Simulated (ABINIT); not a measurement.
## Run report: WS₂, dielectric calculation (part 3 of 3)

Continued. System: WS₂ (P6₃/mmc, 6 atoms in the cell). Method: Kohn-Sham DFT of a periodic cell, LDA, PseudoDojo NC SR LDA v0.4.1 standard, no spin polarisation (ABINIT 10.8.3); cutoff 952.4 eV, 8×8×4 k-mesh, fixed occupations. The structure derives from an entry of the Crystallography Open Database.

Geometry of the input (Å; fractional positions):
```
3.1800  0.0000  0.0000
-1.5900  2.7540  0.0000
0.0000  0.0000  12.5000
S  0.3333  0.6667  0.6250
S  0.6667  0.3333  0.1250
S  0.3333  0.6667  0.8750
S  0.6667  0.3333  0.3750
W  0.3333  0.6667  0.2500
W  0.6667  0.3333  0.7500
```

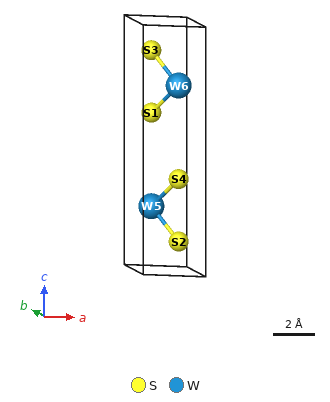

Figure 1. The structure (ball-and-stick view of the cell of the calculation, seen slightly off an axis; atoms are numbered from 1 in the order of the input).

### What the program printed, continued
```
 Mean square residual over all n,k,spin=   57.868E-20; max=  99.883E-20
 dfpt_looppert : ek2=    7.3582631616E+00
          f-sum rule ratio=    1.0000019790E+00
 Expectation of eigenvalue derivatives (hartree) for nkpt= 128  k points:
  (in case of degenerate eigenvalues, averaged derivative)
 kpt#   1, nband= 26, wtk=  0.00781, kpt=  0.0000  0.0000  0.1250 (reduced coord)
   0.00000   -0.00000    0.00000   -0.00000    0.00000    0.00000    0.00000    0.00000
   0.00357   -0.00502    0.00874   -0.00779    0.01698   -0.02746    0.04042    0.00024
   0.00024   -0.00025   -0.00025    0.00094    0.00094   -0.00094   -0.00094   -0.09364
   0.07510   -0.01072
 prteigrs : prtvol=0 or 1, do not print more k-points.

 2DEtotal=   -0.3719152194E+01 Ha. Also 2DEtotal=   -0.101203286862E+03 eV
    (  non-var. 2DEtotal :   -3.7191521929E+00 Ha)
================================================================================

 ---- first-order wavefunction calculations are completed ----

 Total localisation tensor (bohr^2) in cartesian coordinates
  WARNING : still subject to testing - especially symmetries.
      direction              matrix element
   alpha     beta       real part   imaginary part
     1        1       2.4267205803   -0.0000000000
     1        2      -0.8406406684    0.0000000000
     1        3       0.0000000000    0.0000000000
     2        1      -0.8406406684    0.0000000000
     2        2       1.4560323485   -0.0000000000
     2        3       0.0000000000    0.0000000000
     3        1       0.0000000000    0.0000000000
     3        2       0.0000000000    0.0000000000
     3        3       1.2245405653   -0.0000000000

 respfn : d/dk was computed, but no 2DTE, so no DDB output.

================================================================================
== DATASET  3 ==================================================================

--- !DatasetInfo
iteration_state: {dtset: 3, }
dimensions: {natom: 6, nkpt: 128, mband: 26, nsppol: 1, nspinor: 1, nspden: 1, mpw: 7334, }
cutoff_energies: {ecut:  35.0, pawecutdg:  -1.0, }
electrons: {nelect:   5.20000000E+01, charge:   0.00000000E+00, occopt:   1.00000000E+00, tsmear:   1.00000000E-02, }
meta: {optdriver: 1, rfelfd: 3, }
...

 mkfilename : getwfk/=0, take file _WFK from output of DATASET   1.

 mkfilename : getddk/=0, take file _1WF from output of DATASET   2.

 Exchange-correlation functional for the present dataset will be:
  LDA: Perdew-Wang 92 LSD fit to Ceperley-Alder data - ixc=7
  J.P.Perdew and Y.Wang, PRB 45, 13244 (1992)

 Real(R)+Recip(G) space primitive vectors, cartesian coordinates (Bohr,Bohr^-1):
 R(1)=  6.0093291  0.0000000  0.0000000  G(1)=  0.1664079  0.0960757  0.0000000
 R(2)= -3.0046645  5.2042316  0.0000000  G(2)=  0.0000000  0.1921513  0.0000000
 R(3)=  0.0000000  0.0000000 23.6215766  G(3)=  0.0000000  0.0000000  0.0423342
 Unit cell volume ucvol=  7.3873978E+02 bohr^3
 Angles (23,13,12)=  9.00000000E+01  9.00000000E+01  1.20000000E+02 degrees
 setup1 : take into account q-point for computing boxcut.

 getcut: wavevector=  0.0000  0.0000  0.0000  ngfft=  36  36 128
         ecut(hartree)=     35.000   => boxcut(ratio)=   2.03471
--------------------------------------------------------------------------------

 ==>  initialize data related to q vector <==

 The list of irreducible perturbations for this q vector is:
    1)    idir= 1    ipert=   8
    2)    idir= 3    ipert=   8

================================================================================

 The perturbation idir=   2  ipert=   8 is
 symmetric of a previously calculated perturbation.
 So, its SCF calculation is not needed.

--------------------------------------------------------------------------------
 Perturbation wavevector (in red.coord.)   0.000000  0.000000  0.000000
 Perturbation : homogeneous electric field along direction   1
 The set of symmetries contains only one element for this perturbation.
 symkpt : not enough symmetry to change the number of k points.

--------------------------------------------------------------------------------

--------------------------------------------------------------------------------

 Initialisation of the first-order wave-functions :
  ireadwf=   0

--- !BeginCycle
iteration_state: {dtset: 3, }
solver: {iscf: 7, nstep: 80, nline: 4, wfoptalg: 0, }
tolerances: {tolvrs: 1.00E-09, }
...

     iter   2DEtotal(Ha)        deltaE(Ha) residm    vres2
-ETOT  1  -1034.6956055264     -1.035E+03 1.597E+02 9.109E+04
 ETOT  2  -1099.1153266506     -6.442E+01 2.217E+00 1.351E+04
 ETOT  3  -1106.3749792304     -7.260E+00 1.192E-01 3.433E+02
 ETOT  4  -1106.4919915057     -1.170E-01 3.656E-02 4.543E+02
 ETOT  5  -1106.5375185280     -4.553E-02 2.608E-03 5.539E+01
 ETOT  6  -1106.5422633039     -4.745E-03 1.487E-03 1.437E+00
 ETOT  7  -1106.5425545721     -2.913E-04 1.073E-04 8.959E-01
 ETOT  8  -1106.5426357222     -8.115E-05 6.250E-05 2.629E-02
 ETOT  9  -1106.5426452086     -9.486E-06 4.603E-06 6.086E-04
 ETOT 10  -1106.5426467233     -1.515E-06 2.764E-06 1.111E-04
 ETOT 11  -1106.5426470100     -2.867E-07 1.974E-07 5.522E-06
 ETOT 12  -1106.5426470624     -5.233E-08 1.212E-07 2.039E-05
 ETOT 13  -1106.5426470742     -1.181E-08 8.748E-09 8.572E-07
 ETOT 14  -1106.5426470762     -2.081E-09 5.357E-09 1.761E-08
 ETOT 15  -1106.5426470767     -4.491E-10 3.814E-10 8.307E-08
 ETOT 16  -1106.5426470768     -8.777E-11 2.405E-10 2.898E-09
 ETOT 17  -1106.5426470768      2.046E-12 1.562E-11 3.728E-10

 At SCF step   17       vres2   =  3.73E-10 < tolvrs=  1.00E-09 =>converged.
-open ddk wf file :runo_DS2_1WF19
-open ddk wf file :runo_DS2_1WF20
-open ddk wf file :runo_DS2_1WF21
================================================================================

 ----iterations are completed or convergence reached----

 Mean square residual over all n,k,spin=   41.869E-15; max=  15.619E-12

 2DEtotal=   -0.1106542647E+04 Ha. Also 2DEtotal=   -0.301105593673E+05 eV
    (  non-var. 2DEtotal :   -1.1065426308E+03 Ha)

--------------------------------------------------------------------------------
 Perturbation wavevector (in red.coord.)   0.000000  0.000000  0.000000
 Perturbation : homogeneous electric field along direction   3
 The set of symmetries contains only one element for this perturbation.
 symkpt : not enough symmetry to change the number of k points.

--------------------------------------------------------------------------------

--------------------------------------------------------------------------------

 Initialisation of the first-order wave-functions :
  ireadwf=   0

--- !BeginCycle
iteration_state: {dtset: 3, }
solver: {iscf: 7, nstep: 80, nline: 4, wfoptalg: 0, }
tolerances: {tolvrs: 1.00E-09, }
...

     iter   2DEtotal(Ha)        deltaE(Ha) residm    vres2
-ETOT  1   24.691986891275      2.469E+01 5.811E-01 4.971E+05
 ETOT  2   11.245386751839     -1.345E+01 2.400E-01 3.104E+05
 ETOT  3  -20.316210690150     -3.156E+01 9.833E-02 8.291E+02
 ETOT  4  -20.439789653332     -1.236E-01 3.138E-03 1.341E+02
 ETOT  5  -20.451177260869     -1.139E-02 1.315E-04 1.514E+01
 ETOT  6  -20.452607874701     -1.431E-03 2.767E-05 3.035E-02
 ETOT  7  -20.452627948361     -2.007E-05 3.234E-06 1.585E-02
 ETOT  8  -20.452630280868     -2.333E-06 4.293E-07 2.024E-03
 ETOT  9  -20.452630637742     -3.569E-07 3.675E-08 4.564E-07
 ETOT 10  -20.452630659993     -2.225E-08 8.163E-09 4.822E-06
 ETOT 11  -20.452630663730     -3.737E-09 1.573E-09 9.563E-07
 ETOT 12  -20.452630664374     -6.437E-10 3.403E-10 1.160E-09
 ETOT 13  -20.452630664464     -8.994E-11 6.886E-11 2.617E-08
 ETOT 14  -20.452630664485     -2.085E-11 1.439E-11 1.411E-09
 ETOT 15  -20.452630664487     -2.789E-12 3.044E-12 1.524E-09
 ETOT 16  -20.452630664488     -2.593E-13 5.994E-13 1.357E-10

 At SCF step   16       vres2   =  1.36E-10 < tolvrs=  1.00E-09 =>converged.
-open ddk wf file :runo_DS2_1WF19
-open ddk wf file :runo_DS2_1WF20
-open ddk wf file :runo_DS2_1WF21
================================================================================

 ----iterations are completed or convergence reached----

 Mean square residual over all n,k,spin=   22.658E-16; max=  59.941E-14

 2DEtotal=   -0.2045263066E+02 Ha. Also 2DEtotal=   -0.556544432758E+03 eV
    (  non-var. 2DEtotal :   -2.0452630742E+01 Ha)
================================================================================

 ---- first-order wavefunction calculations are completed ----

 ==> Compute Derivative Database <==
 The violation of the charge neutrality conditions
 by the effective charges is as follows :
    atom        electric field
 displacement     direction
       1               1       -0.013623        0.000000
       1               2        0.000000        0.000000
       1               3        0.000000        0.000000
       2               1        0.000000        0.000000
       2               2       -0.013623        0.000000
       2               3        0.000000        0.000000
       3               1        0.000000        0.000000
       3               2        0.000000        0.000000
       3               3       -0.000105        0.000000

 Effective charge tensors after
 imposition of the charge neutrality (if requested by user),
 and eventual restriction to some part :
   atom    displacement
         1         1    3.091429E-01    0.000000E+00    0.000000E+00
         1         2   -9.854544E-16    3.091429E-01    0.000000E+00
         1         3    0.000000E+00    0.000000E+00    2.405721E-01
         2         1    3.091429E-01    0.000000E+00    0.000000E+00
         2         2    3.468133E-16    3.091429E-01    0.000000E+00
         2         3    0.000000E+00    0.000000E+00    2.405721E-01
         3         1    3.091429E-01    0.000000E+00    0.000000E+00
         3         2    3.468133E-16    3.091429E-01    0.000000E+00
         3         3    0.000000E+00    0.000000E+00    2.405721E-01
         4         1    3.091429E-01    0.000000E+00    0.000000E+00
         4         2    1.712131E-15    3.091429E-01    0.000000E+00
         4         3    0.000000E+00    0.000000E+00    2.405721E-01
         5         1   -6.182859E-01    0.000000E+00    0.000000E+00
         5         2   -2.280988E-15   -6.182859E-01    0.000000E+00
         5         3    0.000000E+00    0.000000E+00   -4.811442E-01
         6         1   -6.182859E-01    0.000000E+00    0.000000E+00
         6         2    8.606857E-16   -6.182859E-01    0.000000E+00
         6         3    0.000000E+00    0.000000E+00   -4.811442E-01
 Now, the imaginary part of the dynamical matrix is zeroed

  Dielectric tensor, in cartesian coordinates,
     j1       j2             matrix element
  dir pert dir pert     real part    imaginary part

   1    8   1    8        13.9133829191        -0.0000000000

   2    8   2    8        13.9133829187        -0.0000000000

   3    8   3    8         5.9172872525        -0.0000000000

  Effective charges, in cartesian coordinates,
  (from electric field response)
   if specified in the inputs, charge neutrality has been imposed
     j1       j2             matrix element
  dir pert dir pert     real part    imaginary part

   1    1   1    8         0.3091429324         0.0000000000
   1    2   1    8         0.3091429324         0.0000000000
   1    3   1    8         0.3091429324         0.0000000000
   1    4   1    8         0.3091429324         0.0000000000
   1    5   1    8        -0.6182858645         0.0000000000
   1    6   1    8        -0.6182858645         0.0000000000

   2    1   2    8         0.3091429324         0.0000000000
   2    2   2    8         0.3091429324         0.0000000000
   2    3   2    8         0.3091429324         0.0000000000
   2    4   2    8         0.3091429324         0.0000000000
   2    5   2    8        -0.6182858645         0.0000000000
   2    6   2    8        -0.6182858645         0.0000000000

   3    1   3    8         0.2405720997         0.0000000000
   3    2   3    8         0.2405720997         0.0000000000
   3    3   3    8         0.2405720997         0.0000000000
   3    4   3    8         0.2405720997         0.0000000000
   3    5   3    8        -0.4811441994         0.0000000000
   3    6   3    8        -0.4811441994         0.0000000000

== END DATASET(S) ==============================================================
================================================================================

 -outvars: echo values of variables after computation  --------
            acell      1.0000000000E+00  1.0000000000E+00  1.0000000000E+00 Bohr
           etotal1    -1.9628377142E+02
           etotal2    -3.7191521941E+00
           etotal3    -2.0452630664E+01
            fcart1    -4.0326976108E-28 -7.8471627281E-28  7.5405748567E-03
                       4.0326976108E-28  1.9833488214E-28  7.5405748567E-03
                       4.4807751231E-29  6.1225115790E-28 -7.5405748567E-03
                       4.4807751231E-29 -1.1210232469E-28 -7.5405748567E-03
                       4.4807751231E-29  9.4855813197E-29 -1.4456028967E-19
                      -1.3442325369E-28 -8.6232557464E-30 -1.4456028966E-19
            fcart3     0.0000000000E+00  0.0000000000E+00  0.0000000000E+00
                       0.0000000000E+00  0.0000000000E+00  0.0000000000E+00
                       0.0000000000E+00  0.0000000000E+00  0.0000000000E+00
                       0.0000000000E+00  0.0000000000E+00  0.0000000000E+00
                       0.0000000000E+00  0.0000000000E+00  0.0000000000E+00
                       0.0000000000E+00  0.0000000000E+00  0.0000000000E+00
            rprim      6.0093290763E+00  0.0000000000E+00  0.0000000000E+00
                      -3.0046645382E+00  5.2042316397E+00  0.0000000000E+00
                       0.0000000000E+00  0.0000000000E+00  2.3621576558E+01
           strten1     2.2282555408E-04  2.2282555425E-04  1.5940521070E-04
                       0.0000000000E+00  0.0000000000E+00  5.4449208935E-14
           strten3     0.0000000000E+00  0.0000000000E+00  0.0000000000E+00
                       0.0000000000E+00  0.0000000000E+00  0.0000000000E+00
           xangst     -1.7638967459E-11  1.8359738547E+00  7.8124999947E+00
                       1.5899999989E+00  9.1798692737E-01  1.5624999989E+00
                      -1.7638967459E-11  1.8359738547E+00  1.0937499993E+01
                       1.5899999989E+00  9.1798692737E-01  4.6874999968E+00
                      -1.7638967459E-11  1.8359738547E+00  3.1249999979E+00
                       1.5899999989E+00  9.1798692737E-01  9.3749999936E+00
             xred      3.3333333333E-01  6.6666666667E-01  6.2500000000E-01
                       6.6666666667E-01  3.3333333333E-01  1.2500000000E-01
                       3.3333333333E-01  6.6666666667E-01  8.7500000000E-01
                       6.6666666667E-01  3.3333333333E-01  3.7500000000E-01
                       3.3333333333E-01  6.6666666667E-01  2.5000000000E-01
                       6.6666666667E-01  3.3333333333E-01  7.5000000000E-01
 Calculation completed.
```

### File anaddb.abo
```
.Version 10.8.3 of ANADDB
================================================================================

 -outvars_anaddb: echo values of input variables ----------------------

 Flags :
     dieflag         2
 Miscellaneous information :
         asr         1

================================================================================

 read the DDB information and perform some checks

  ==== Info on the Cryst% object ====
 Real(R)+Recip(G) space primitive vectors, cartesian coordinates (Bohr,Bohr^-1):
 R(1)=  6.0093291  0.0000000  0.0000000  G(1)=  0.1664079  0.0960757  0.0000000
 R(2)= -3.0046645  5.2042316  0.0000000  G(2)=  0.0000000  0.1921513  0.0000000
 R(3)=  0.0000000  0.0000000 23.6215766  G(3)=  0.0000000  0.0000000  0.0423342
 Unit cell volume ucvol=  7.3873978E+02 bohr^3
 Angles (23,13,12)=  9.00000000E+01  9.00000000E+01  1.20000000E+02 degrees
 Time-reversal symmetry is present
 Reduced atomic positions [iatom, xred, symbol]:
    1)    0.3333333  0.6666667  0.6250000   S
    2)    0.6666667  0.3333333  0.1250000   S
    3)    0.3333333  0.6666667  0.8750000   S
    4)    0.6666667  0.3333333  0.3750000   S
    5)    0.3333333  0.6666667  0.2500000   W
    6)    0.6666667  0.3333333  0.7500000   W

 DDB file with 3 blocks has been read.

================================================================================

 Dielectric Tensor and Effective Charges

 anaddb : Zero the imaginary part of the Dynamical Matrix at Gamma,
   and impose the ASR on the effective charges

 The violation of the charge neutrality conditions
 by the effective charges is as follows :
    atom        electric field
 displacement     direction
       1               1       -0.013623        0.000000
       1               2        0.000000        0.000000
       1               3        0.000000        0.000000
       2               1       -0.000000        0.000000
       2               2       -0.013623        0.000000
       2               3        0.000000        0.000000
       3               1        0.000000        0.000000
       3               2        0.000000        0.000000
       3               3       -0.000105        0.000000

 Effective charge tensors after
 imposition of the charge neutrality (if requested by user),
 and eventual restriction to some part :
   atom    displacement
         1         1    3.091429E-01    0.000000E+00    0.000000E+00
         1         2   -2.921055E-16    3.091429E-01    0.000000E+00
         1         3    0.000000E+00    0.000000E+00    2.405721E-01
         2         1    3.091429E-01    0.000000E+00    0.000000E+00
         2         2   -2.921055E-16    3.091429E-01    0.000000E+00
         2         3    0.000000E+00    0.000000E+00    2.405721E-01
         3         1    3.091429E-01    0.000000E+00    0.000000E+00
         3         2   -2.921055E-16    3.091429E-01    0.000000E+00
         3         3    0.000000E+00    0.000000E+00    2.405721E-01
         4         1    3.091429E-01    0.000000E+00    0.000000E+00
         4         2   -2.921055E-16    3.091429E-01    0.000000E+00
         4         3    0.000000E+00    0.000000E+00    2.405721E-01
         5         1   -6.182859E-01    0.000000E+00    0.000000E+00
         5         2    5.842110E-16   -6.182859E-01    0.000000E+00
         5         3    0.000000E+00    0.000000E+00   -4.811442E-01
         6         1   -6.182859E-01    0.000000E+00    0.000000E+00
         6         2    5.842110E-16   -6.182859E-01    0.000000E+00
         6         3    0.000000E+00    0.000000E+00   -4.811442E-01
 Now, the imaginary part of the dynamical matrix is zeroed

================================================================================

 anaddb : the run completed successfully.
```

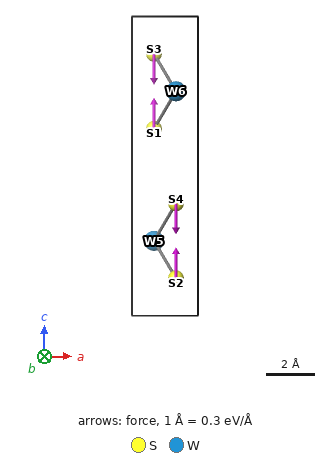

Figure 2. Forces on the atoms as pink arrows (ball-and-stick view of the cell of the calculation, along the b axis; atoms are numbered from 1 in the order of the input). The largest act on all 4 S atoms (0.39 eV/Å). The geometry is not a stationary point of this energy.

### Summary

```csv
quantity,value
outcome,converged
space group (tolerance 0.01 Å),P6₃/mmc (194)
electrons treated,52
free energy,−5341.1535 eV
Fermi energy of the self-consistent step,8.864 eV
pressure,−5.93 GPa
largest force (length of the vector),0.388 eV/Å
"ε∞ (xx, yy, zz)","13.91, 13.91, 5.92"
Born charges (mean of the diagonal),"W5, W6 (−0.57 e); all 4 S atoms (0.29 e)"
hardware,"1 thread of Intel Xeon (Granite Rapids), 128 GiB of memory available, shared host"
wall time,2 h
peak memory,1.2 GiB
```

### Notes

Spin–orbit coupling is left out, which matters for W. The cell is under a tension of 5.9 GPa at this level, so it is not at its volume of zero pressure.
